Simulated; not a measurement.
**Two runs on Al15ZnO24**

System: Al15ZnO24 (defect cell, 40 atoms in the cell).
Method of run A: DFT PBE, scalar-relativistic, plane waves, PAW, spin-polarised.

The structure derives from a Materials Project entry. Text and figures count atoms from 1; the logs count them from 0 in places.

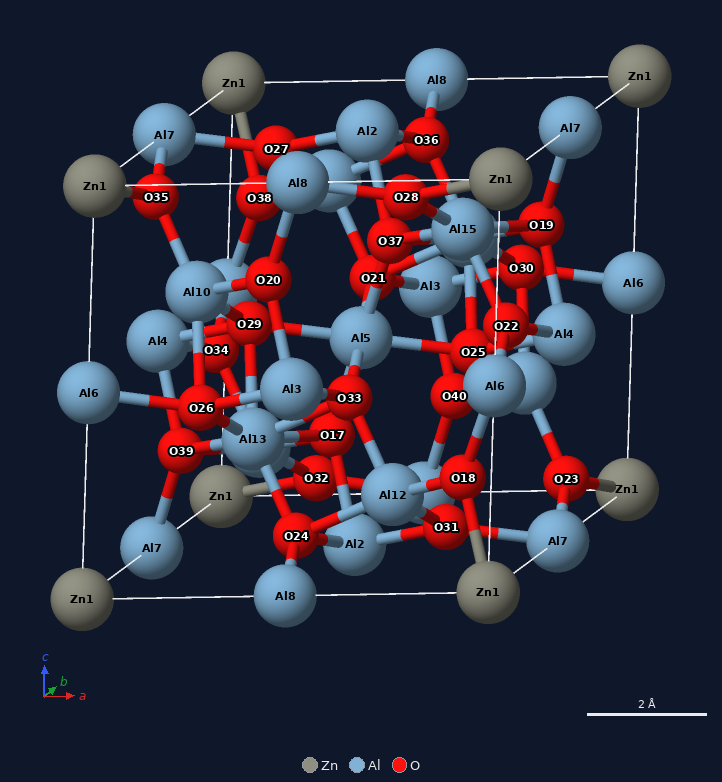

**Figure 1.** The structure as given in the input (ball-and-stick view of the cell of the calculation, seen slightly off an axis; atoms are numbered from 1 in the order of the input). An atom can appear more than once, as a periodic image.

**The input, run A**
```yaml
crystal:
  lattice:
    - [-4.7976, -2.769896, 4.462709]
    - [4.7976, -2.769896, 4.462709]
    - [0.0, 5.539791, 4.462709]
  atoms:
    - { symbol: Zn, position: [0.0009977914, 0.0002831244, -0.0001661809], spin: 0.15 }
    - { symbol: Al, position: [0.500971389, 0.500225456, -0.0001873075] }
    - { symbol: Al, position: [0.5009509611, 0.0002531901, 0.4998615592] }
    - { symbol: Al, position: [0.0010243251, 0.5002432191, 0.4998624529] }
    - { symbol: Al, position: [0.5009728708, 0.5002228071, 0.4998859591] }
    - { symbol: Al, position: [0.0010204449, 0.0002513095, 0.4998802373] }
    - { symbol: Al, position: [0.0010023394, 0.5003439923, -0.0002122511] }
    - { symbol: Al, position: [0.5009757677, 0.0003189147, -0.000189471] }
    - { symbol: Al, position: [0.6944520231, 0.6937251797, 0.6933292809] }
    - { symbol: Al, position: [0.1958756944, 0.1934004755, 0.6914665895] }
    - { symbol: Al, position: [0.1941434774, 0.6918357004, 0.1947429713] }
    - { symbol: Al, position: [0.6927389207, 0.1951222401, 0.1931372069] }
    - { symbol: Al, position: [0.3075746482, 0.3067850702, 0.306350367] }
    - { symbol: Al, position: [0.80620836, 0.8071446196, 0.3083587398] }
    - { symbol: Al, position: [0.8078580095, 0.3086499994, 0.804975891] }
    - { symbol: Al, position: [0.3092883785, 0.8053907216, 0.8066357542] }
    - { symbol: O, position: [0.4166777394, 0.5588226831, 0.2520639634] }
    - { symbol: O, position: [0.9086336875, 0.0628072946, 0.2636594807], spin: 0.09 }
    - { symbol: O, position: [0.9161768536, 0.5618408095, 0.7509758055] }
    - { symbol: O, position: [0.4160188527, 0.0593807679, 0.751902083] }
    - { symbol: O, position: [0.4423758744, 0.7479867932, 0.5841859807] }
    - { symbol: O, position: [0.9418788639, 0.2482264031, 0.5848440417] }
    - { symbol: O, position: [0.9383855467, 0.7365617269, 0.0923305401], spin: 0.09 }
    - { symbol: O, position: [0.439428252, 0.2490828978, 0.0846171341] }
    - { symbol: O, position: [0.7487411792, 0.5845619893, 0.4412669191] }
    - { symbol: O, position: [0.2498808418, 0.0850936737, 0.4382079542] }
    - { symbol: O, position: [0.2488667992, 0.5852819848, 0.9407289335] }
    - { symbol: O, position: [0.7373437084, 0.0926548548, 0.9372455228], spin: 0.09 }
    - { symbol: O, position: [0.2532356824, 0.4159486956, 0.5584383748] }
    - { symbol: O, position: [0.7520889834, 0.9154328315, 0.5614978675] }
    - { symbol: O, position: [0.7530470201, 0.4152311499, 0.0588955743] }
    - { symbol: O, position: [0.2647769679, 0.9077447248, 0.062336902], spin: 0.09 }
    - { symbol: O, position: [0.5595963186, 0.2524908509, 0.4155624617] }
    - { symbol: O, position: [0.0600727534, 0.7522863728, 0.414863306] }
    - { symbol: O, position: [0.0635733967, 0.2640423689, 0.907364064], spin: 0.09 }
    - { symbol: O, position: [0.5625333294, 0.7513503518, 0.915027632] }
    - { symbol: O, position: [0.5852759398, 0.4415896468, 0.7476019413] }
    - { symbol: O, position: [0.0934410958, 0.9377272581, 0.7360578497], spin: 0.09 }
    - { symbol: O, position: [0.0858343894, 0.4386595117, 0.2486792152] }
    - { symbol: O, position: [0.586008877, 0.9411569794, 0.2478139415] }
magnetization:
  spin_polarized: true
basis:
  ecutwfc: 420
  fft_grid_basis: typed
kpoints:
  mp_grid: { grid: [3, 3, 3] }
hamiltonian:
  xc: pbe
  pseudopotentials: { kind: paw }
scf:
  occupations: { method: gaussian, width: 0.05 }
output:
  forces: true
  stress: false
  eigenvalues: true
  bader: true
  write_density: true
  volumetric_format: npy
  populations: true
```

Launched with:
```bash
dft run input.yaml --threads 4 --pin off --max-ram 10240MiB --backend cpu --events-out ev --progress --plain --runs-dir out
```

Hardware: 4 threads of Arm Neoverse V2, 24 GiB of memory available, shared host.

**Output, shortened to warnings, some set-up lines, iterations and results (run A)**
```
Basis set: ecut = 420 eV, 6945 PW (Γ), exchange–correlation on 96×96×96 points (8 copies of the dense FFT grid, shifted against one another)
Symmetry: 1 space group operations
k-points: 14 of 27 (time reversal used)
Initial density: superposition of atomic densities (chi_scale 0.1, normalization cell, long waves kept (reshape's long-wave potential 0.43 eV rms))
[...]
SCF iter   1: F=—  HF=-25066.933810 eV  |F-HF|=—  |Δ(HF+E_count)|=         —  Δρ=6.55e-2 (↑6.02e-2 ↓6.55e-2)  dr2=5.49e1  dr2_m=7.90e-2  M=0.095 μB ∫|m|=0.163 μB  β_m=0.30  …
SCF iter   2: F=—  HF=-25056.483415 eV  |F-HF|=—  |Δ(HF+E_count)|=    1.05e1  Δρ=3.70e-2 (↑3.45e-2 ↓3.70e-2)  dr2=2.09e1  dr2_m=3.27e-2  M=0.284 μB ∫|m|=0.319 μB  β_m=0.30  …
SCF iter   3: F=—  HF=-25051.365969 eV  |F-HF|=—  |Δ(HF+E_count)|=    5.12e0  Δρ=1.74e-2 (↑1.72e-2 ↓1.74e-2)  dr2=3.30e0  dr2_m=5.98e-3  M=0.371 μB ∫|m|=0.394 μB  β_m=0.30  …
SCF iter   4: F=—  HF=-25050.785948 eV  |F-HF|=—  |Δ(HF+E_count)|=   5.80e-1  Δρ=6.48e-3 (↑5.70e-3 ↓6.48e-3)  dr2=8.84e-1  dr2_m=3.53e-3  M=0.391 μB ∫|m|=0.414 μB  β_m=0.30  …
SCF iter   5: F=—  HF=-25050.725493 eV  |F-HF|=—  |Δ(HF+E_count)|=   6.05e-2  Δρ=4.03e-3 (↑3.80e-3 ↓4.03e-3)  dr2=2.69e-1  dr2_m=7.38e-3  M=0.517 μB ∫|m|=0.538 μB  β_m=1.00  …
[... 13 lines ...]
SCF iter  19: F=—  HF=-25050.722301 eV  |F-HF|=—  |Δ(HF+E_count)|=   1.60e-8  Δρ=1.18e-5 (↑3.73e-6 ↓1.18e-5)  dr2=7.17e-7  dr2_m=7.71e-8  M=1.000 μB ∫|m|=1.083 μB  β_m=0.67  …
SCF iter  20: F=—  HF=-25050.722301 eV  |F-HF|=—  |Δ(HF+E_count)|=   6.24e-8  Δρ=5.42e-6 (↑2.03e-6 ↓5.42e-6)  dr2=1.63e-7  dr2_m=1.59e-8  M=1.000 μB ∫|m|=1.083 μB  β_m=0.55  …
SCF iter  21: F=—  HF=-25050.722301 eV  |F-HF|=—  |Δ(HF+E_count)|=   9.86e-9  Δρ=1.06e-6 (↑6.49e-7 ↓1.06e-6)  dr2=7.22e-9  dr2_m=7.18e-10  M=1.000 μB ∫|m|=1.083 μB  β_m=0.63  …
SCF iter  22: F=-25050.722301 eV  HF=-25050.722301 eV  |F-HF|=5.57e-10  |Δ(HF+E_count)|=   1.97e-9  Δρ=4.28e-7 (↑2.47e-7 ↓4.28e-7)  dr2=1.45e-9  dr2_m=1.03e-10  M=1.000 μB …
SCF 1 converged in 22 iterations: F = -25050.722301 eV  dr2 = 1.45e-9
SCF converged after 22 iterations
Magnetization: 1.0000 μB (101.0000 up, 100.0000 down)
Absolute magnetization: 1.0863 μB (∫|ρ↑−ρ↓|, with the PAW one-centre terms)
Spin contamination: 0.0008 ħ² per cell (⟨S²⟩ above its minimum at these occupations)
Per-site moments (μB) at R_I (Å): [(0.15493692199784914, 0.8273801264165564), (-0.0001806163081279911, 0.7876341189645444), (-0.00017856626642271737, 0.7875960482655612), (-0.00017943889709121335, 0.7876711006236008), (-7.473311339810859e-5, 0.7882804848572681), (0.00023156072832138423, …
Free energy (F): -25050.722301 eV
Harris-Foulkes:  -25050.722301 eV  (|F-HF|=5.57e-10)
Internal energy: -25050.707213 eV  (E = F + TS)
E sigma→0 (E₀):  -25050.714757 eV
Entropy (-TS):   -0.015088 eV (-0.377 meV/atom)
Fermi energy:    7.462690 eV
--- Per-component energies (eV) ---
  E_band       = 179.487917
  E_kinetic    = 4840.750228
  E_local      = -10532.192804  (includes V_loc(G=0)·N_el)
  E_nonlocal   = 1907.831108
  E_hartree    = 4050.250916
  E_xc         = -2551.167778
  E_vxc        = -2810.160307  (∫ρ·V_xc dr)
  E_paw        = -12648.525475  (= ΣΔE_a)
  E_vpaw       = -1327.303812  (= ΣTr[D̂ρ^β])
[...]
```

For run B the input was changed thus:
```diff
+total_charge: -1
```

Predict how the results change.

The total energies belong to different systems, so their difference says nothing on which is more stable or more accurate. A gap of 4.97 eV opens on the mesh, where run A has none. The net moment of the cell goes from 1.00 to 0.00 μB. The largest force goes from 0.024 to 0.861 eV/Å. A charged cell is computed with a uniform neutralising background, so its energy and pressure depend on the cell and aren't those of a real crystal. The SCF takes 13 iterations against 22.

**Output, shortened to warnings, some set-up lines, iterations and results (run B)**
```
WARN: the starting moments were not kept: the SCF closed with an absolute magnetisation of 9.7e-6 μB, where they sum to 0.69 μB in size (7 sites). That is at most 0.1 of that sum. Measured as dr2_m measures the in/out step, that magnetisation stands 3.4e-12 eV from none, at or under the dr2_threshold of 1.0e-7 eV: it is no larger than a step whose dr2_m would equal this threshold. The system may …
Basis set: ecut = 420 eV, 6945 PW (Γ), exchange–correlation on 96×96×96 points (8 copies of the dense FFT grid, shifted against one another)
Symmetry: 1 space group operations
k-points: 14 of 27 (time reversal used)
Initial density: superposition of atomic densities (chi_scale 0.1, normalization cell, long waves kept (reshape's long-wave potential 0.43 eV rms))
[...]
SCF iter   1: F=—  HF=-25057.443302 eV  |F-HF|=—  |Δ(HF+E_count)|=         —  Δρ=6.18e-2 (↑5.63e-2 ↓6.18e-2)  dr2=4.82e1  dr2_m=8.02e-2  M=0.000 μB ∫|m|=0.095 μB  β_m=0.30  …
SCF iter   2: F=—  HF=-25046.757967 eV  |F-HF|=—  |Δ(HF+E_count)|=    1.07e1  Δρ=3.19e-2 (↑2.84e-2 ↓3.19e-2)  dr2=1.38e1  dr2_m=4.04e-2  M=0.000 μB ∫|m|=0.076 μB  β_m=0.30  …
SCF iter   3: F=—  HF=-25043.255250 eV  |F-HF|=—  |Δ(HF+E_count)|=    3.50e0  Δρ=1.55e-2 (↑1.55e-2 ↓1.55e-2)  dr2=1.95e0  dr2_m=2.07e-2  M=0.000 μB ∫|m|=0.062 μB  β_m=0.30  …
SCF iter   4: F=—  HF=-25042.909224 eV  |F-HF|=—  |Δ(HF+E_count)|=   3.46e-1  Δρ=4.10e-3 (↑4.10e-3 ↓2.89e-3)  dr2=7.09e-2  dr2_m=1.07e-2  M=0.000 μB ∫|m|=0.049 μB  β_m=0.30  …
SCF iter   5: F=—  HF=-25042.921774 eV  |F-HF|=—  |Δ(HF+E_count)|=   1.26e-2  Δρ=2.56e-3 (↑2.56e-3 ↓1.72e-3)  dr2=2.62e-2  dr2_m=5.59e-3  M=0.000 μB ∫|m|=0.038 μB  β_m=0.30  …
SCF iter   6: F=—  HF=-25042.927853 eV  |F-HF|=—  |Δ(HF+E_count)|=   6.08e-3  Δρ=1.80e-3 (↑1.80e-3 ↓1.14e-3)  dr2=1.14e-2  dr2_m=2.95e-3  M=0.000 μB ∫|m|=0.030 μB  β_m=0.30  …
SCF iter   7: F=—  HF=-25042.934367 eV  |F-HF|=—  |Δ(HF+E_count)|=   6.51e-3  Δρ=7.47e-4 (↑7.03e-4 ↓7.47e-4)  dr2=5.80e-4  dr2_m=1.57e-3  M=0.000 μB ∫|m|=0.024 μB  β_m=0.30  …
SCF iter   8: F=—  HF=-25042.934708 eV  |F-HF|=—  |Δ(HF+E_count)|=   3.42e-4  Δρ=5.34e-4 (↑5.26e-4 ↓5.34e-4)  dr2=3.31e-4  dr2_m=8.44e-4  M=0.000 μB ∫|m|=0.019 μB  β_m=0.65  …
SCF iter   9: F=—  HF=-25042.935344 eV  |F-HF|=—  |Δ(HF+E_count)|=   6.36e-4  Δρ=1.09e-4 (↑1.01e-4 ↓1.09e-4)  dr2=7.62e-5  dr2_m=6.31e-6  M=0.000 μB ∫|m|=0.004 μB  β_m=0.58  …
SCF iter  10: F=—  HF=-25042.935990 eV  |F-HF|=—  |Δ(HF+E_count)|=   6.46e-4  Δρ=3.18e-5 (↑3.18e-5 ↓3.09e-5)  dr2=6.82e-6  dr2_m=2.00e-6  M=0.000 μB ∫|m|=0.002 μB  β_m=0.71  …
SCF iter  11: F=—  HF=-25042.935999 eV  |F-HF|=—  |Δ(HF+E_count)|=   8.86e-6  Δρ=1.83e-5 (↑1.83e-5 ↓1.13e-5)  dr2=2.10e-6  dr2_m=1.37e-7  M=0.000 μB ∫|m|=0.001 μB  β_m=0.67  …
SCF iter  12: F=—  HF=-25042.935999 eV  |F-HF|=—  |Δ(HF+E_count)|=   8.88e-7  Δρ=5.04e-6 (↑3.79e-6 ↓5.04e-6)  dr2=2.37e-7  dr2_m=7.47e-9  M=0.000 μB ∫|m|=0.000 μB  β_m=0.84  …
SCF iter  13: F=-25042.936000 eV  HF=-25042.936000 eV  |F-HF|=1.28e-8  |Δ(HF+E_count)|=   2.63e-7  Δρ=1.59e-6 (↑1.39e-6 ↓1.59e-6)  dr2=2.64e-8  dr2_m=9.39e-11  M=0.000 μB …
SCF 1 converged in 13 iterations: F = -25042.936000 eV  dr2 = 2.64e-8
WARN: the starting moments were not kept: the SCF closed with an absolute magnetisation of 9.7e-6 μB, where they sum to 0.69 μB in size (7 sites). That is at most 0.1 of that sum. Measured as dr2_m measures the in/out step, that magnetisation stands 3.4e-12 eV from none, at or under the …
SCF converged after 13 iterations
Magnetization: 0.0000 μB (101.0000 up, 101.0000 down)
Absolute magnetization: 0.0000 μB (∫|ρ↑−ρ↓|, with the PAW one-centre terms)
Spin contamination: 0.0000 ħ² per cell (⟨S²⟩ above its minimum at these occupations)
[...]
```

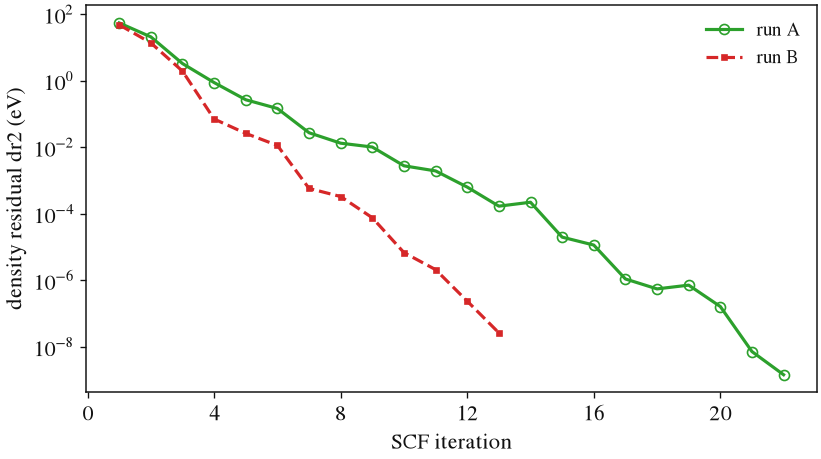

**Figure 2.** Convergence of the two runs: density residual dr2 against the SCF iteration. Run A takes 22 iterations in all, and run B takes 13.

**The two runs side by side**

```csv
quantity,run A,run B
outcome,converged,converged
free energy per atom (eV),−626.2681,−626.0734
gap on the mesh (eV),0.00,4.97
net moment of the cell (μB),1.00,0.00
absolute moment of the cell (μB),1.09,0.00
largest force (eV/Å),0.024,0.861
SCF iterations,22,13
irreducible k-points,14,14
plane waves at Γ,6945,6945
wall time (shared host),3 min,2.7 min
```

For run B: Warnings: starting moments were lost or changed. The cell is charged and computed with a neutralising background, so its energy and pressure depend on the cell and aren't those of a real crystal.
